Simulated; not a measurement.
**Two runs on Mo**

System: Mo (4 atoms in the cell).
Method of run 1: DFT PBEsol, scalar-relativistic, plane waves, PAW, no spin polarisation.

The structure derives from an entry of the Crystallography Open Database. Text and figures count atoms from 1; the logs count them from 0 in places.

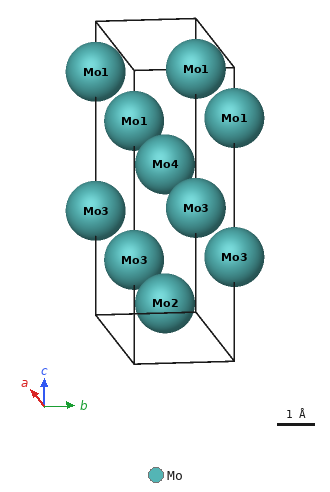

Figure 1. The input geometry (spheres-only view of the cell of the calculation, seen at an oblique angle; atoms are numbered from 1 in the order of the input).

Input file, run 1:
```yaml
crystal:
  lattice:
    - [-1.571, 1.571, -1.571]
    - [-1.571, -1.571, 1.571]
    - [0.0, 6.6375533906, 6.6375533906]
  atoms:
    - { symbol: Mo, position: [0.0, 0.0, 0.8283925833] }
    - { symbol: Mo, position: [0.5, 0.5, 0.1183417976] }
    - { symbol: Mo, position: [0.0, 0.0, 0.3550253928] }
    - { symbol: Mo, position: [0.5, 0.5, 0.5917089881] }
basis:
  ecutwfc: 420
kpoints:
  mp_grid: { grid: [18, 18, 6] }
hamiltonian:
  xc: pbesol
scf:
  occupations: { method: gaussian, width: 0.15 }
output:
  forces: true
  stress: true
  eigenvalues: true
```

Launched with:
```bash
dft run input.yaml --threads 2 --pin off --max-ram 5120MiB --backend cpu --events-out ev --progress --plain --runs-dir out
```

Hardware: 2 threads of Intel Xeon @ 2.50GHz (Skylake/Cascade Lake), 32 GiB of memory available, shared host.

Output, shortened to warnings, some set-up lines, iterations and results (run 1):
```
Basis set: ecut = 420 eV, 1321 PW (Γ), exchange–correlation on 40×40×128 points (8 copies of the dense FFT grid, shifted against one another)
Symmetry: 8 space group operations
k-points: 364 of 1944
Initial density: superposition of atomic densities (neutral atoms: chi_scale 0, normalization atom), corrected by the library's trained network
[...]
SCF iter   1: F=—  HF=-19589.300143 eV  |F-HF|=—  |Δ(HF+E_count)|=         —  Δρ=8.99e-3  dr2=3.86e-1  ethr=1.77e-3  ⟨swp⟩=4.9  Hψ=44415  notcnv=0
SCF iter   2: F=—  HF=-19589.285896 eV  |F-HF|=—  |Δ(HF+E_count)|=   1.42e-2  Δρ=4.58e-3  dr2=1.22e-1  ethr=6.89e-4  ⟨swp⟩=1.0  Hψ=15288  notcnv=0
SCF iter   3: F=—  HF=-19589.279168 eV  |F-HF|=—  |Δ(HF+E_count)|=   6.73e-3  Δρ=6.44e-4  dr2=2.43e-3  ethr=2.18e-4  ⟨swp⟩=6.3  Hψ=75384  notcnv=0
SCF iter   4: F=—  HF=-19589.278775 eV  |F-HF|=—  |Δ(HF+E_count)|=   3.93e-4  Δρ=1.68e-4  dr2=3.28e-5  ethr=4.35e-6  ⟨swp⟩=1.6  Hψ=18259  notcnv=0
SCF iter   5: F=—  HF=-19589.278775 eV  |F-HF|=—  |Δ(HF+E_count)|=   3.91e-8  Δρ=3.59e-5  dr2=1.72e-6  ethr=5.85e-8  ⟨swp⟩=2.0  Hψ=17937  notcnv=0
SCF iter   6: F=-19589.278774 eV  HF=-19589.278774 eV  |F-HF|=4.08e-8  |Δ(HF+E_count)|=   3.94e-7  Δρ=7.86e-6  dr2=6.57e-8  ethr=1.79e-10  ⟨swp⟩=7.4  Hψ=60401  notcnv=0
SCF 1 converged in 6 iterations: F = -19589.278774 eV  dr2 = 6.57e-8
SCF converged after 6 iterations
Free energy (F): -19589.278774 eV
Harris-Foulkes:  -19589.278774 eV  (|F-HF|=4.08e-8)
Internal energy: -19589.243984 eV  (E = F + TS)
E sigma→0 (E₀):  -19589.261379 eV
Entropy (-TS):   -0.034790 eV (-8.698 meV/atom)
Fermi energy:    19.843389 eV
--- Per-component energies (eV) ---
  E_band       = -286.287872
  E_kinetic    = 1757.913362
  E_local      = -3440.893471  (includes V_loc(G=0)·N_el)
  E_nonlocal   = 577.809056
  E_hartree    = 1154.817400
  E_xc         = -727.402199
  E_vxc        = -910.937694  (∫ρ·V_xc dr)
  E_paw        = -12574.699628  (= ΣΔE_a)
  E_vpaw       = -579.816135  (= ΣTr[D̂ρ^β])
  E_aug_tail   = 0.000153  (compensation charges beyond the density's cutoff)
  E_ewald      = -6337.625854
  E_core_change = 0.837197  (= ΣΔE_core)
  E_smearing   = -0.034790  (= −TS)
  E_closure    = 0.000000  (closes the sum)
  Σ components = -19589.278774   (vs F -19589.278774, Δ=0.00e0)
--- Forces (eV/Å), atoms counted from 1 ---
  atom   1  Mo     0.00000000     0.96852831     0.96852831
  atom   2  Mo     0.00000000    -0.96852831    -0.96852831
  atom   3  Mo     0.00000000    -0.10505811    -0.10505811
  atom   4  Mo     0.00000000     0.10505811     0.10505811
  max |Σ_I F_I| component: 0.00e0 eV/Å
--- Stress (GPa, compression-positive) ---
       -9.011769       0.000000      -0.000000
        0.000000     -13.205638      -3.390767
       -0.000000      -3.390767     -13.205638
  P = ⅓ Tr σ = -11.8077 GPa (-118.077 kbar)
```

The input of run 2 differs as follows (lines with − go, lines with + come):
```diff
-    - [0.0, 6.6375533906, 6.6375533906]
+    - [0.0, 6.9911067812, 6.9911067812]
-    - { symbol: Mo, position: [0.0, 0.0, 0.8283925833] }
-    - { symbol: Mo, position: [0.5, 0.5, 0.1183417976] }
-    - { symbol: Mo, position: [0.0, 0.0, 0.3550253928] }
-    - { symbol: Mo, position: [0.5, 0.5, 0.5917089881] }
+    - { symbol: Mo, position: [0.0, 0.0, 0.7864992157] }
+    - { symbol: Mo, position: [0.5, 0.5, 0.1123570308] }
+    - { symbol: Mo, position: [0.0, 0.0, 0.3370710924] }
+    - { symbol: Mo, position: [0.5, 0.5, 0.561785154] }
```

What does this change do to the results?

With the same functional and potentials, run 2 lies 210.0 meV per atom higher. The pressure goes from −11.81 to −13.47 GPa. The largest force goes from 1.370 to 0.970 eV/Å. The volume per atom goes from 16.38 to 17.25 Å³. The SCF takes 7 iterations against 6. The plane waves at Γ go from 1321 to 1359.

Output, shortened to warnings, some set-up lines, iterations and results (run 2):
```
Basis set: ecut = 420 eV, 1359 PW (Γ), exchange–correlation on 40×40×144 points (8 copies of the dense FFT grid, shifted against one another)
Symmetry: 8 space group operations
k-points: 364 of 1944
Initial density: superposition of atomic densities (neutral atoms: chi_scale 0, normalization atom), corrected by the library's trained network
[...]
SCF iter   1: F=—  HF=-19588.485997 eV  |F-HF|=—  |Δ(HF+E_count)|=         —  Δρ=1.21e-2  dr2=1.01e0  ethr=1.77e-3  ⟨swp⟩=4.7  Hψ=44607  notcnv=0
SCF iter   2: F=—  HF=-19588.454483 eV  |F-HF|=—  |Δ(HF+E_count)|=   3.15e-2  Δρ=6.02e-3  dr2=3.19e-1  ethr=1.77e-3  ⟨swp⟩=1.0  Hψ=15288  notcnv=0
SCF iter   3: F=—  HF=-19588.439279 eV  |F-HF|=—  |Δ(HF+E_count)|=   1.52e-2  Δρ=9.72e-4  dr2=6.53e-3  ethr=5.69e-4  ⟨swp⟩=5.5  Hψ=70642  notcnv=0
SCF iter   4: F=—  HF=-19588.438749 eV  |F-HF|=—  |Δ(HF+E_count)|=   5.30e-4  Δρ=2.88e-4  dr2=1.59e-4  ethr=1.17e-5  ⟨swp⟩=1.5  Hψ=21513  notcnv=0
SCF iter   5: F=—  HF=-19588.438713 eV  |F-HF|=—  |Δ(HF+E_count)|=   3.61e-5  Δρ=7.67e-5  dr2=9.10e-6  ethr=2.84e-7  ⟨swp⟩=2.0  Hψ=17237  notcnv=0
SCF iter   6: F=—  HF=-19588.438716 eV  |F-HF|=—  |Δ(HF+E_count)|=   3.68e-6  Δρ=1.79e-5  dr2=4.19e-7  ethr=1.62e-8  ⟨swp⟩=2.0  Hψ=16930  notcnv=0
SCF iter   7: F=-19588.438716 eV  HF=-19588.438716 eV  |F-HF|=1.39e-8  |Δ(HF+E_count)|=   7.80e-8  Δρ=4.28e-6  dr2=2.12e-8  ethr=1.79e-10  ⟨swp⟩=7.6  Hψ=54706  notcnv=0
SCF 1 converged in 7 iterations: F = -19588.438716 eV  dr2 = 2.12e-8
SCF converged after 7 iterations
Free energy (F): -19588.438716 eV
Harris-Foulkes:  -19588.438716 eV  (|F-HF|=1.39e-8)
Internal energy: -19588.403683 eV  (E = F + TS)
E sigma→0 (E₀):  -19588.421200 eV
Entropy (-TS):   -0.035033 eV (-8.758 meV/atom)
Fermi energy:    18.627138 eV
--- Per-component energies (eV) ---
  E_band       = -351.560147
  E_kinetic    = 1756.325636
  E_local      = -4065.110091  (includes V_loc(G=0)·N_el)
  E_nonlocal   = 578.778845
  E_hartree    = 1433.871998
  E_xc         = -726.075701
  E_vxc        = -909.179542  (∫ρ·V_xc dr)
  E_paw        = -12574.916996  (= ΣΔE_a)
  E_vpaw       = -580.119474  (= ΣTr[D̂ρ^β])
  E_aug_tail   = 0.000156  (compensation charges beyond the density's cutoff)
  E_ewald      = -5992.114727
  E_core_change = 0.837197  (= ΣΔE_core)
  E_smearing   = -0.035033  (= −TS)
  E_closure    = 0.000000  (closes the sum)
  Σ components = -19588.438716   (vs F -19588.438716, Δ=0.00e0)
--- Forces (eV/Å), atoms counted from 1 ---
  atom   1  Mo     0.00000000     0.68614116     0.68614116
  atom   2  Mo     0.00000000    -0.68614116    -0.68614116
  atom   3  Mo     0.00000000    -0.22472617    -0.22472617
  atom   4  Mo     0.00000000     0.22472617     0.22472617
  max |Σ_I F_I| component: 1.11e-16 eV/Å
--- Stress (GPa, compression-positive) ---
      -11.112004       0.000000       0.000000
        0.000000     -14.647245      -3.196798
        0.000000      -3.196798     -14.647245
  P = ⅓ Tr σ = -13.4688 GPa (-134.688 kbar)
```

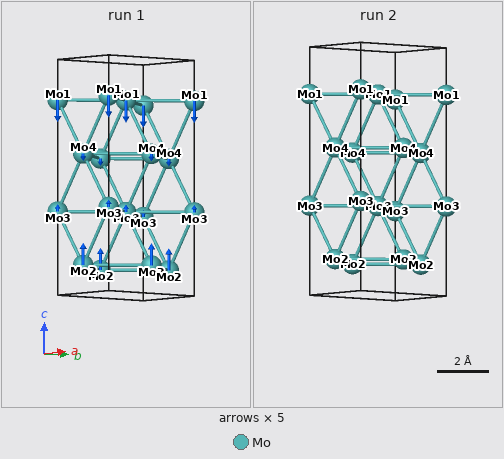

Figure 2. The two input geometries at one scale (ball-and-stick view of the cell 2 times as large as that of the calculation, set on its symmetry axes, seen at an oblique angle). The blue arrows on the first give the shifts of the atoms relative to the cell, with their mean removed, magnified 5 times. The largest moves relative to the cell, 0.18 Å, are those of Mo1 and Mo2. (The mean shift of all atoms is removed.) The volume changes by +5.3 %, with a stays at 3.142 Å, b stays at 4.443 Å, c 9.387 → 9.887 Å (+5.3 %).

The two runs side by side:

```tsv
quantity	run 1	run 2
outcome	converged	converged
free energy per atom (eV)	−4897.3197	−4897.1097
energy per atom, smearing taken to zero (eV)	−4897.3153	−4897.1053
gap on the mesh (eV)	0.00	0.00
pressure (GPa)	−11.81	−13.47
volume per atom (Å³)	16.38	17.25
largest force (eV/Å)	1.370	0.970
SCF iterations	6	7
irreducible k-points	364	364
plane waves at Γ	1321	1359
wall time (shared host)	21 s	24 s
```

For run 1: The cell is under a tension of 11.8 GPa at this level, so it is not at its volume of zero pressure. For run 2: The cell is under a tension of 13.5 GPa at this level, so it is not at its volume of zero pressure.
